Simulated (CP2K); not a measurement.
# A series of single points on Os

System: Os (2 atoms in the cell).
Method: Kohn-Sham DFT of a periodic cell, PBEsol, GTH-PBE with UZH-TZVP basis, no spin polarisation (CP2K 2026.2).

The 6 runs differ only in the geometry, by an even scaling of the cell at fixed fractional positions. The structure derives from an entry of the Crystallography Open Database.

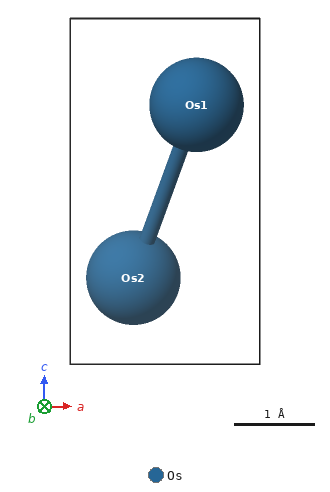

Figure 1. The structure of run 4 (ball-and-stick view of the cell of the calculation, along the b axis; atoms are numbered from 1 in the order of the input). An atom can appear more than once, as a periodic image.

## Input of run 4
```
&GLOBAL
  PROJECT os_eos
  RUN_TYPE ENERGY_FORCE
  PRINT_LEVEL LOW
&END GLOBAL
&FORCE_EVAL
  METHOD QS
  STRESS_TENSOR ANALYTICAL
  &DFT
    BASIS_SET_FILE_NAME BASIS_MOLOPT_UZH
    POTENTIAL_FILE_NAME POTENTIAL_UZH
    WFN_RESTART_FILE_NAME previous-RESTART.kp
    &MGRID
      CUTOFF 450
      REL_CUTOFF 60
      NGRIDS 4
    &END MGRID
    &QS
      METHOD GPW
      EPS_DEFAULT 1.0E-10
    &END QS
    &KPOINTS
      SCHEME MONKHORST-PACK 11 11 6
      GAMMA_CENTERED T
      SYMMETRY T
      SYMMETRY_BACKEND SPGLIB
    &END KPOINTS
    &SCF
      SCF_GUESS RESTART
      EPS_SCF 1.0E-6
      MAX_SCF 100
      ADDED_MOS 16
      CHOLESKY OFF
      EPS_EIGVAL 1.0E-7
      &DIAGONALIZATION ON
        ALGORITHM STANDARD
      &END DIAGONALIZATION
      &MIXING ON
        METHOD BROYDEN_MIXING
        ALPHA 0.4
        BETA 1.5
        NBUFFER 8
      &END MIXING
      &SMEAR ON
        METHOD FERMI_DIRAC
        ELECTRONIC_TEMPERATURE 580.23
      &END SMEAR
    &END SCF
    &XC
      &XC_FUNCTIONAL
        &GGA_X_PBE_SOL
        &END GGA_X_PBE_SOL
        &GGA_C_PBE_SOL
        &END GGA_C_PBE_SOL
      &END XC_FUNCTIONAL
    &END XC
    &PRINT
      &KPOINTS ON
      &END KPOINTS
      &MULLIKEN ON
      &END MULLIKEN
      &MO ON
        ENERGIES T
        OCCUPATION_NUMBERS T
        &EACH
          QS_SCF 0
        &END EACH
        ADD_LAST NUMERIC
      &END MO
    &END PRINT
  &END DFT
  &SUBSYS
    &CELL
      A 2.7522071502 0.0000000000 0.0000000000
      B -1.3761035751 2.3834813086 0.0000000000
      C 0.0000000000 0.0000000000 4.3483081185
      PERIODIC XYZ
    &END CELL
    &COORD
      SCALED
      Os  0.6666666667 0.3333333333 0.7500000000
      Os  0.3333333333 0.6666666667 0.2500000000
    &END COORD
    &KIND Os
      BASIS_SET TZVP-MOLOPT-PBE-GTH-q16
      POTENTIAL GTH-PBE-q16
    &END KIND
    &PRINT
      &ATOMIC_COORDINATES ON
      &END ATOMIC_COORDINATES
      &CELL ON
      &END CELL
      &SYMMETRY ON
      &END SYMMETRY
    &END PRINT
  &END SUBSYS
  &PRINT
    &FORCES ON
    &END FORCES
    &STRESS_TENSOR ON
    &END STRESS_TENSOR
  &END PRINT
&END FORCE_EVAL
```

Command:
```bash
OMP_NUM_THREADS=1 cp2k.psmp -i os_eos.inp -o os_eos.out
```

Run 5 differs from it as follows:
```diff
-      A 2.7522071502 0.0000000000 0.0000000000
-      B -1.3761035751 2.3834813086 0.0000000000
-      C 0.0000000000 0.0000000000 4.3483081185
+      A 2.7700791260 0.0000000000 0.0000000000
+      B -1.3850395630 2.3989588936 0.0000000000
+      C 0.0000000000 0.0000000000 4.3765446767
```

## Results, with one run withheld

```tsv
run	volume per atom (Å³)	free energy per atom, from the lowest run given (meV)	pressure (GPa)
1	13.143	56.28	27.18
2	13.423	18.86	15.92
3	13.703	0.00	5.89
4	14.262	10.09	−11.02
5	14.542	?	?
6	14.821	72.82	−24.39
```

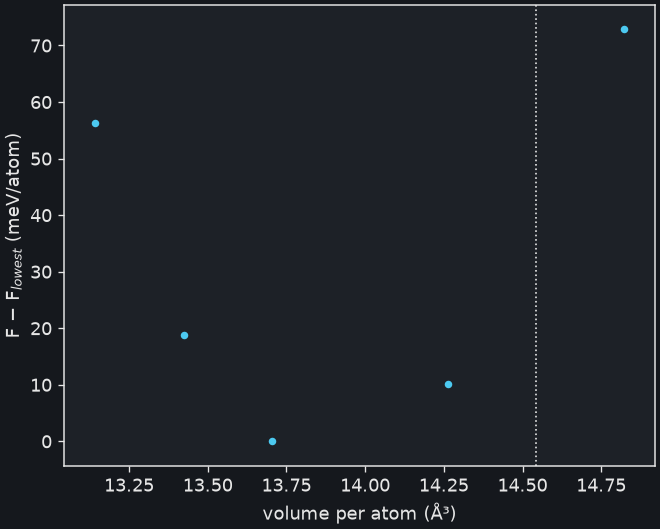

Figure 2. Free energy per atom of the runs given; the dotted line marks run 5.

Estimate the energy of run 5 from the others.

A cubic polynomial in V^(−2/3) (the Birch–Murnaghan form), fitted to the 5 runs given, misses them by under 0.01 meV per atom. With x = V^(−2/3) − 0.17340 Å⁻², it reads F = −3.1452 + 803.85 x + 1.4195e+06 x² + 2.8097e+06 x³ (meV per atom). At run 5 it gives 35.66 meV per atom, and the run itself gives 35.62. The slope of the fit gives a pressure −dF/dV of −18.12 GPa there, and the run prints −18.10 GPa. The fit has its minimum at 13.883 Å³ per atom, where V d²F/dV² gives 436 GPa. Cell shape and fractional positions are held, so this is the stiffness under even scaling; the relaxed bulk modulus wasn't computed.

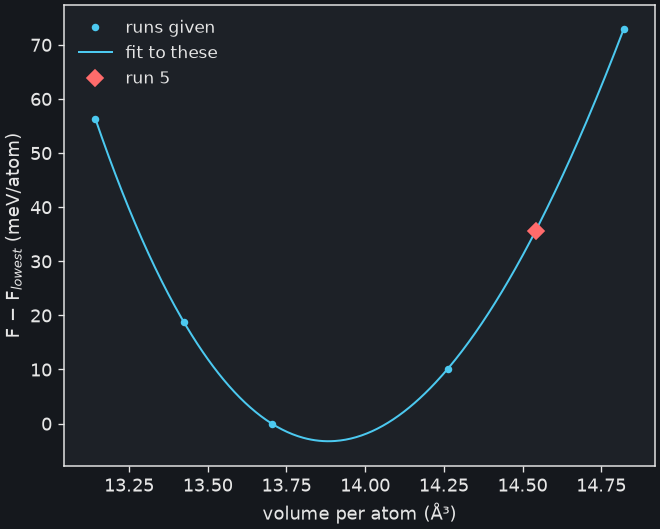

Figure 3. The fit and the withheld run.

## Some lines of the output (run 5)
```
[...]
 CELL| Volume [angstrom^3]:                                            29.083478
 CELL_REF| Volume [angstrom^3]:                                        29.083478
                        Smear method:                                FERMI_DIRAC
  Step     Update method      Time    Convergence         Total energy    Change
  Fermi energy:                                                 0.64389466874305
  Total energy:                                              -183.01001068408533
  Total energy (extrapolated to T->0):                       -183.00975624892948
 MO| E(Fermi):            0.643895 a.u.         17.521265 eV
```

Notes: Spin–orbit coupling is left out, which matters for Os.

Timing: 6 timed runs behind this (PBEsol single point; inputs of 2 atoms) needed 83 s to 1.7 min of wall time each (median 95 s), on one thread of Arm Neoverse V1. The hosts were shared with other jobs, which can slow a run.
